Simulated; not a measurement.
# Geometry relaxation, with input and output: AlN (part 3 of 3)

The same run, continued: AlN (slab, 32 atoms in the cell); DFT PBE+D3(BJ), scalar-relativistic, plane waves, PAW, no spin polarisation; cutoff 420 eV, 6×6×1 k-mesh, Gaussian smearing of 0.05 eV. The structure derives from an entry of the Crystallography Open Database. The input holds or restrains some coordinates. Forces given for the steps count only the free coordinates. It belongs to a series of runs on one base structure; here: clean slab, lower half held.

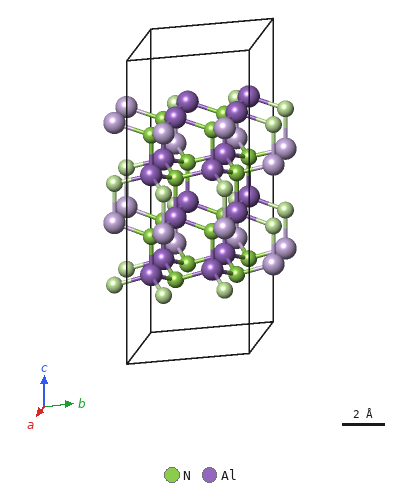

**Figure 1.** The geometry at step 3 of the log (ball-and-stick view of the cell of the calculation, with the vacuum cut short, seen slightly off an axis; neighbours outside the cell are drawn fainter).

**Output, continued**
```
--- Forces (eV/Å), atoms counted from 1 ---
  atom   1  N      0.00000000    -0.00000000     1.98831471
  atom   2  N      0.00000000    -0.00000000     1.98831471
  atom   3  N      0.00000000    -0.00000000     1.98831471
  atom   4  N      0.00000000    -0.00000000     1.98831471
  atom   5  Al    -0.00000000     0.00000000    -2.66809525
  atom   6  Al    -0.00000000     0.00000000    -2.66809525
  atom   7  Al    -0.00000000     0.00000000    -2.66809525
  atom   8  Al    -0.00000000     0.00000000    -2.66809525
  atom   9  N      0.00000000    -0.00000000     1.95810970
  atom  10  N      0.00000000    -0.00000000     1.95810970
  atom  11  N      0.00000000    -0.00000000     1.95810970
  atom  12  N      0.00000000    -0.00000000     1.95810970
  atom  13  Al    -0.00000000    -0.00000000    -1.30502373
  atom  14  Al    -0.00000000    -0.00000000    -1.30502373
  atom  15  Al    -0.00000000    -0.00000000    -1.30502373
  atom  16  Al    -0.00000000    -0.00000000    -1.30502373
  atom  17  N     -0.00000000    -0.00000000    -0.00302647
  atom  18  N     -0.00000000    -0.00000000    -0.00302647
  atom  19  N     -0.00000000    -0.00000000    -0.00302647
  atom  20  N     -0.00000000    -0.00000000    -0.00302647
  atom  21  Al    -0.00000000     0.00000000     0.01176017
  atom  22  Al    -0.00000000     0.00000000     0.01176017
  atom  23  Al     0.00000000     0.00000000     0.01176017
  atom  24  Al     0.00000000     0.00000000     0.01176017
  atom  25  N      0.00000000     0.00000000     0.00510428
  atom  26  N     -0.00000000     0.00000000     0.00510428
  atom  27  N      0.00000000     0.00000000     0.00510428
  atom  28  N      0.00000000     0.00000000     0.00510428
  atom  29  Al    -0.00000000    -0.00000000     0.01283190
  atom  30  Al     0.00000000    -0.00000000     0.01283190
  atom  31  Al    -0.00000000    -0.00000000     0.01283190
  atom  32  Al     0.00000000    -0.00000000     0.01283190
  max |Σ_I F_I| component: 9.87e-5 eV/Å
--- Band table (eV; the first three rows and the last of 7) ---
  k-point 0: bands = ["-17.7302", "-16.6745", "-16.0535", "-16.0535", "-16.0535", "-15.4306", "-15.4306", "-15.4306", "-15.4296", "-14.1421", "-14.1421", "-14.1421", "-13.0577", "-11.8648", "-11.8648", "-11.8648", "-8.5175", "-8.5175", "-8.5175", "-7.9465", "-7.8440", "-7.8440", "-7.8440", "-6.4972", "-6.4972", "-6.4972", "-5.9597", "-5.3764", "-5.3764", "-5.3764", "-4.8748", "-4.8748", "-4.8748", "-4.4530", "-4.4530", "-4.4530", "-4.1504", "-4.1504", "-4.1504", "-4.0316", "-4.0316", "-4.0316", "-3.8781", "-3.8781", "-3.8197", "-3.2480", "-3.2480", "-2.7025", "-2.7025", "-2.7025", "-2.6774", "-2.6774", "-2.6774", "-1.8411", "-1.8411", "-1.0425", "-0.5192", "-0.5192", "-0.5192", "-0.4389", "-0.0272", "-0.0272", "-0.0272", "0.2497", "0.2497", "0.8103", "0.8103", "0.8103", "2.3353", "2.3353", "2.3353", "2.7184", "3.4324", "3.4324", "3.4324", "3.5711", "3.9489", "3.9489", "3.9489", "4.2837", "4.8547", "5.3865", "5.3865", "5.3865", "5.6195", "5.8195", "5.8195", "5.8195", "6.6533", "7.1437", "7.1437", "7.1437", "7.4877", "7.5147", "7.5147", "7.5147"]
  k-point 1: bands = ["-17.6470", "-16.6021", "-16.2194", "-16.0661", "-16.0661", "-15.5180", "-15.4308", "-15.4308", "-15.3586", "-14.2494", "-14.1455", "-14.1455", "-12.9899", "-11.9590", "-11.8665", "-11.8665", "-8.3819", "-8.3819", "-8.2724", "-7.8541", "-7.7230", "-7.7230", "-7.6258", "-6.3964", "-6.3964", "-6.3454", "-5.9438", "-5.5710", "-5.4158", "-5.4158", "-5.1772", "-5.1772", "-4.8186", "-4.4700", "-4.4700", "-4.3747", "-4.3524", "-4.1917", "-4.1917", "-4.0627", "-4.0627", "-4.0039", "-3.9837", "-3.9590", "-3.8202", "-3.4541", "-3.3045", "-2.9794", "-2.9794", "-2.6519", "-2.6155", "-2.6013", "-2.6013", "-2.2484", "-1.9073", "-0.8269", "-0.7554", "-0.7554", "-0.4731", "-0.4142", "-0.0751", "-0.0371", "0.0269", "0.0269", "0.1922", "0.6475", "0.8541", "0.8541", "2.6081", "2.6516", "2.6516", "2.9736", "3.5860", "3.6514", "3.6514", "3.7870", "4.0790", "4.1319", "4.1319", "4.4921", "5.1646", "5.5732", "5.5732", "5.5744", "5.7224", "5.9599", "6.0670", "6.0670", "6.8639", "6.9332", "6.9895", "6.9895", "7.3231", "7.4116", "7.5201", "7.5201"]
  k-point 2: bands = ["-17.4063", "-16.6052", "-16.3962", "-16.0906", "-16.0906", "-15.7666", "-15.4319", "-15.4319", "-15.1561", "-14.5220", "-14.1523", "-14.1523", "-12.7971", "-12.2048", "-11.8701", "-11.8701", "-8.0232", "-8.0232", "-7.6060", "-7.5899", "-7.4413", "-7.4413", "-7.1492", "-6.3078", "-6.2595", "-6.2595", "-6.0464", "-5.7096", "-5.7096", "-5.4213", "-5.4213", "-5.4095", "-5.1478", "-4.9126", "-4.9126", "-4.6587", "-4.4147", "-4.4068", "-4.1666", "-4.1537", "-4.1537", "-3.9419", "-3.9419", "-3.8494", "-3.6521", "-3.5923", "-3.4689", "-3.4689", "-3.4569", "-2.9529", "-2.5091", "-2.4794", "-2.4794", "-2.3786", "-2.0810", "-1.2597", "-1.2597", "-0.9600", "-0.4640", "-0.3433", "-0.2406", "-0.0805", "0.0398", "0.1144", "0.1144", "0.3078", "0.9494", "0.9494", "3.2105", "3.3394", "3.3394", "3.5190", "3.9455", "3.9455", "3.9977", "4.1816", "4.5469", "4.6564", "4.6564", "4.9214", "5.5626", "5.6661", "5.8637", "5.8637", "5.9696", "6.2368", "6.3278", "6.3278", "6.6940", "6.6981", "6.7880", "6.7880", "6.8784", "7.0662", "7.1703", "7.1703"]
  k-point 6: bands = ["-16.8368", "-16.8368", "-16.8368", "-15.9352", "-15.9352", "-15.9352", "-15.7995", "-15.2734", "-14.6959", "-14.6959", "-14.6959", "-13.9539", "-12.3647", "-12.3647", "-12.3647", "-11.6927", "-7.4651", "-7.3934", "-7.0673", "-7.0673", "-7.0673", "-7.0210", "-6.8687", "-6.8687", "-6.8687", "-6.2901", "-6.1892", "-6.1892", "-6.1892", "-5.6473", "-4.9725", "-4.8904", "-4.8904", "-4.8904", "-4.8763", "-4.8763", "-4.8763", "-4.8137", "-4.4851", "-4.4851", "-4.4851", "-3.9707", "-3.9707", "-3.9707", "-3.8349", "-3.8259", "-3.2622", "-3.2622", "-3.2622", "-2.8905", "-2.8905", "-2.8905", "-2.6394", "-2.0287", "-1.8841", "-1.8841", "-1.8841", "-0.6160", "-0.6160", "-0.6160", "-0.0530", "-0.0530", "-0.0530", "0.1533", "0.1533", "0.1533", "0.2442", "1.7712", "2.6557", "4.1632", "4.1632", "4.1632", "4.2314", "4.7801", "4.7801", "4.7801", "5.1276", "5.1276", "5.1276", "5.4277", "5.4712", "5.4712", "5.4712", "5.4721", "6.2080", "6.3482", "6.3482", "6.3482", "6.5350", "6.5939", "6.5939", "6.5939", "6.8100", "6.8100", "6.8100", "7.0374"]
--- Relaxed structure (4 steps of the walk, 4 accepted, 0 SCFs on fresh bases) ---
  F+E_penalty+E_count = -14779.46127709 eV   max|allowed force component| = 1.283e-2 eV/Å
  atoms:
    - { symbol: N, position: [0.16666666666666666, 0.33333333333333337, 0.3392367704] }
    - { symbol: N, position: [0.16666666666666674, 0.8333333333333335, 0.3392367704] }
    - { symbol: N, position: [0.6666666666666667, 0.33333333333333337, 0.3392367704] }
    - { symbol: N, position: [0.6666666666666667, 0.8333333333333335, 0.3392367704] }
    - { symbol: Al, position: [0.33333333333333337, 0.16666666666666663, 0.3627067360999999] }
    - { symbol: Al, position: [0.33333333333333337, 0.6666666666666666, 0.3627067360999999] }
    - { symbol: Al, position: [0.8333333333333333, 0.16666666666666663, 0.3627067360999999] }
    - { symbol: Al, position: [0.8333333333333331, 0.6666666666666666, 0.3627067360999999] }
    - { symbol: N, position: [0.33333333333333337, 0.16666666666666663, 0.4385889349] }
    - { symbol: N, position: [0.33333333333333337, 0.6666666666666666, 0.4385889349] }
    - { symbol: N, position: [0.8333333333333333, 0.16666666666666663, 0.4385889349] }
    - { symbol: N, position: [0.8333333333333331, 0.6666666666666666, 0.4385889349] }
    - { symbol: Al, position: [0.16666666666666666, 0.33333333333333337, 0.4620589006] }
    - { symbol: Al, position: [0.16666666666666674, 0.8333333333333335, 0.4620589006] }
    - { symbol: Al, position: [0.6666666666666667, 0.33333333333333337, 0.4620589006] }
    - { symbol: Al, position: [0.6666666666666667, 0.8333333333333335, 0.4620589006] }
    - { symbol: N, position: [0.16666666666666666, 0.33333333333333337, 0.540032407983352] }
    - { symbol: N, position: [0.16666666666666674, 0.8333333333333335, 0.540032407983352] }
    - { symbol: N, position: [0.6666666666666667, 0.33333333333333337, 0.540032407983352] }
    - { symbol: N, position: [0.6666666666666667, 0.8333333333333335, 0.540032407983352] }
    - { symbol: Al, position: [0.33333333333333337, 0.16666666666666663, 0.5594302057195216] }
    - { symbol: Al, position: [0.33333333333333337, 0.6666666666666666, 0.5594302057195216] }
    - { symbol: Al, position: [0.8333333333333333, 0.16666666666666663, 0.5594302057195216] }
    - { symbol: Al, position: [0.8333333333333331, 0.6666666666666666, 0.5594302057195216] }
    - { symbol: N, position: [0.33333333333333337, 0.16666666666666663, 0.6385104922644333] }
    - { symbol: N, position: [0.33333333333333337, 0.6666666666666666, 0.6385104922644333] }
    - { symbol: N, position: [0.8333333333333333, 0.16666666666666663, 0.6385104922644333] }
    - { symbol: N, position: [0.8333333333333331, 0.6666666666666666, 0.6385104922644333] }
    - { symbol: Al, position: [0.16666666666666666, 0.33333333333333337, 0.6591478145350091] }
    - { symbol: Al, position: [0.16666666666666674, 0.8333333333333335, 0.6591478145350091] }
    - { symbol: Al, position: [0.6666666666666667, 0.33333333333333337, 0.6591478145350091] }
    - { symbol: Al, position: [0.6666666666666667, 0.8333333333333335, 0.6591478145350091] }
```

**Trajectory as extended XYZ (Å, eV, eV/Å), 3 of the 4 frames kept, from step=1 to step=4**
```
32
Lattice="6.2188 0.0000 0.0000 -3.1094 5.3857 0.0000 0.0000 0.0000 25.0562" Properties=species:S:1:pos:R:3:forces:R:3 step=1 energy=-14779.16299
N     0.0000    1.7952    8.5000    0.0000   0.0000   1.8359
N    -1.5547    4.4881    8.5000    0.0000   0.0000   1.8359
N     3.1094    1.7952    8.5000    0.0000   0.0000   1.8359
N     1.5547    4.4881    8.5000    0.0000   0.0000   1.8359
Al    1.5547    0.8976    9.0881    0.0000   0.0000  -2.3146
Al    0.0000    3.5904    9.0881    0.0000   0.0000  -2.3146
Al    4.6641    0.8976    9.0881    0.0000   0.0000  -2.3146
Al    3.1094    3.5904    9.0881    0.0000   0.0000  -2.3146
N     1.5547    0.8976   10.9894    0.0000   0.0000   1.3058
N     0.0000    3.5904   10.9894    0.0000   0.0000   1.3058
N     4.6641    0.8976   10.9894    0.0000   0.0000   1.3058
N     3.1094    3.5904   10.9894    0.0000   0.0000   1.3058
Al    0.0000    1.7952   11.5775    0.0000   0.0000  -1.2037
Al   -1.5547    4.4881   11.5775    0.0000   0.0000  -1.2037
Al    3.1094    1.7952   11.5775    0.0000   0.0000  -1.2037
Al    1.5547    4.4881   11.5775    0.0000   0.0000  -1.2037
N     0.0000    1.7952   13.4788    0.0000   0.0000   1.1237
N    -1.5547    4.4881   13.4788    0.0000   0.0000   1.1237
N     3.1094    1.7952   13.4788    0.0000   0.0000   1.1237
N     1.5547    4.4881   13.4788    0.0000   0.0000   1.1237
Al    1.5547    0.8976   14.0669    0.0000   0.0000  -1.3438
Al    0.0000    3.5904   14.0669    0.0000   0.0000  -1.3438
Al    4.6641    0.8976   14.0669    0.0000   0.0000  -1.3438
Al    3.1094    3.5904   14.0669    0.0000   0.0000  -1.3438
N     1.5547    0.8976   15.9682    0.0000   0.0000   0.8061
N     0.0000    3.5904   15.9682    0.0000   0.0000   0.8061
N     4.6641    0.8976   15.9682    0.0000   0.0000   0.8061
N     3.1094    3.5904   15.9682    0.0000   0.0000   0.8061
Al    0.0000    1.7952   16.5562    0.0000   0.0000  -0.2098
Al   -1.5547    4.4881   16.5562    0.0000   0.0000  -0.2098
Al    3.1094    1.7952   16.5562    0.0000   0.0000  -0.2098
Al    1.5547    4.4881   16.5562    0.0000   0.0000  -0.2098
32
Lattice="6.2188 0.0000 0.0000 -3.1094 5.3857 0.0000 0.0000 0.0000 25.0562" Properties=species:S:1:pos:R:3:forces:R:3 step=3 energy=-14779.45867
N     0.0000    1.7952    8.5000    0.0000   0.0000   1.9730
N    -1.5547    4.4881    8.5000    0.0000   0.0000   1.9730
N     3.1094    1.7952    8.5000    0.0000   0.0000   1.9730
N     1.5547    4.4881    8.5000    0.0000   0.0000   1.9730
Al    1.5547    0.8976    9.0881    0.0000   0.0000  -2.6342
Al    0.0000    3.5904    9.0881    0.0000   0.0000  -2.6342
Al    4.6641    0.8976    9.0881    0.0000   0.0000  -2.6342
Al    3.1094    3.5904    9.0881    0.0000   0.0000  -2.6342
N     1.5547    0.8976   10.9894    0.0000   0.0000   1.9031
N     0.0000    3.5904   10.9894    0.0000   0.0000   1.9031
N     4.6641    0.8976   10.9894    0.0000   0.0000   1.9031
N     3.1094    3.5904   10.9894    0.0000   0.0000   1.9031
Al    0.0000    1.7952   11.5775    0.0000   0.0000  -1.1975
Al   -1.5547    4.4881   11.5775    0.0000   0.0000  -1.1975
Al    3.1094    1.7952   11.5775    0.0000   0.0000  -1.1975
Al    1.5547    4.4881   11.5775    0.0000   0.0000  -1.1975
N     0.0000    1.7952   13.5354    0.0000   0.0000   0.0684
N    -1.5547    4.4881   13.5354    0.0000   0.0000   0.0684
N     3.1094    1.7952   13.5354    0.0000   0.0000   0.0684
N     1.5547    4.4881   13.5354    0.0000   0.0000   0.0684
Al    1.5547    0.8976   14.0360    0.0000   0.0000  -0.1034
Al    0.0000    3.5904   14.0360    0.0000   0.0000  -0.1034
Al    4.6641    0.8976   14.0360    0.0000   0.0000  -0.1034
Al    3.1094    3.5904   14.0360    0.0000   0.0000  -0.1034
N     1.5547    0.8976   16.0171    0.0000   0.0000   0.0068
N     0.0000    3.5904   16.0171    0.0000   0.0000   0.0068
N     4.6641    0.8976   16.0171    0.0000   0.0000   0.0068
N     3.1094    3.5904   16.0171    0.0000   0.0000   0.0068
Al    0.0000    1.7952   16.5409    0.0000   0.0000  -0.0149
Al   -1.5547    4.4881   16.5409    0.0000   0.0000  -0.0149
Al    3.1094    1.7952   16.5409    0.0000   0.0000  -0.0149
Al    1.5547    4.4881   16.5409    0.0000   0.0000  -0.0149
32
Lattice="6.2188 0.0000 0.0000 -3.1094 5.3857 0.0000 0.0000 0.0000 25.0562" Properties=species:S:1:pos:R:3:forces:R:3 step=4 energy=-14779.46128
N     0.0000    1.7952    8.5000    0.0000   0.0000   1.9883
N    -1.5547    4.4881    8.5000    0.0000   0.0000   1.9883
N     3.1094    1.7952    8.5000    0.0000   0.0000   1.9883
N     1.5547    4.4881    8.5000    0.0000   0.0000   1.9883
Al    1.5547    0.8976    9.0881    0.0000   0.0000  -2.6681
Al    0.0000    3.5904    9.0881    0.0000   0.0000  -2.6681
Al    4.6641    0.8976    9.0881    0.0000   0.0000  -2.6681
Al    3.1094    3.5904    9.0881    0.0000   0.0000  -2.6681
N     1.5547    0.8976   10.9894    0.0000   0.0000   1.9581
N     0.0000    3.5904   10.9894    0.0000   0.0000   1.9581
N     4.6641    0.8976   10.9894    0.0000   0.0000   1.9581
N     3.1094    3.5904   10.9894    0.0000   0.0000   1.9581
Al    0.0000    1.7952   11.5775    0.0000   0.0000  -1.3050
Al   -1.5547    4.4881   11.5775    0.0000   0.0000  -1.3050
Al    3.1094    1.7952   11.5775    0.0000   0.0000  -1.3050
Al    1.5547    4.4881   11.5775    0.0000   0.0000  -1.3050
N     0.0000    1.7952   13.5312    0.0000   0.0000  -0.0030
N    -1.5547    4.4881   13.5312    0.0000   0.0000  -0.0030
N     3.1094    1.7952   13.5312    0.0000   0.0000  -0.0030
N     1.5547    4.4881   13.5312    0.0000   0.0000  -0.0030
Al    1.5547    0.8976   14.0172    0.0000   0.0000   0.0118
Al    0.0000    3.5904   14.0172    0.0000   0.0000   0.0118
Al    4.6641    0.8976   14.0172    0.0000   0.0000   0.0118
Al    3.1094    3.5904   14.0172    0.0000   0.0000   0.0118
N     1.5547    0.8976   15.9987    0.0000   0.0000   0.0051
N     0.0000    3.5904   15.9987    0.0000   0.0000   0.0051
N     4.6641    0.8976   15.9987    0.0000   0.0000   0.0051
N     3.1094    3.5904   15.9987    0.0000   0.0000   0.0051
Al    0.0000    1.7952   16.5158    0.0000   0.0000   0.0128
Al   -1.5547    4.4881   16.5158    0.0000   0.0000   0.0128
Al    3.1094    1.7952   16.5158    0.0000   0.0000   0.0128
Al    1.5547    4.4881   16.5158    0.0000   0.0000   0.0128
```

**Results in brief**

- outcome: converged under the restraints of the input
- electrons treated: 128
- free energy: −14779.4613 eV
- work function, top face: 4.08 eV
- work function, bottom face: 7.68 eV
- Fermi energy: 0.115 eV
- gap on the k-point mesh: none (metallic)
- final volume: 839.20 Å³
- work function (upper face): 4.08 eV
- largest force (length of the vector) at the end, held atoms and coordinates included: 2.668 eV/Å
- hardware: 4 threads of AMD EPYC (Zen 3), 32 GiB of memory available, shared host
- wall time: 84 s (CPU time 5.5 min)
- peak memory: 2 GiB

**Notes**

Warnings of the run: the exchange-correlation potential is rough where the density is thin.
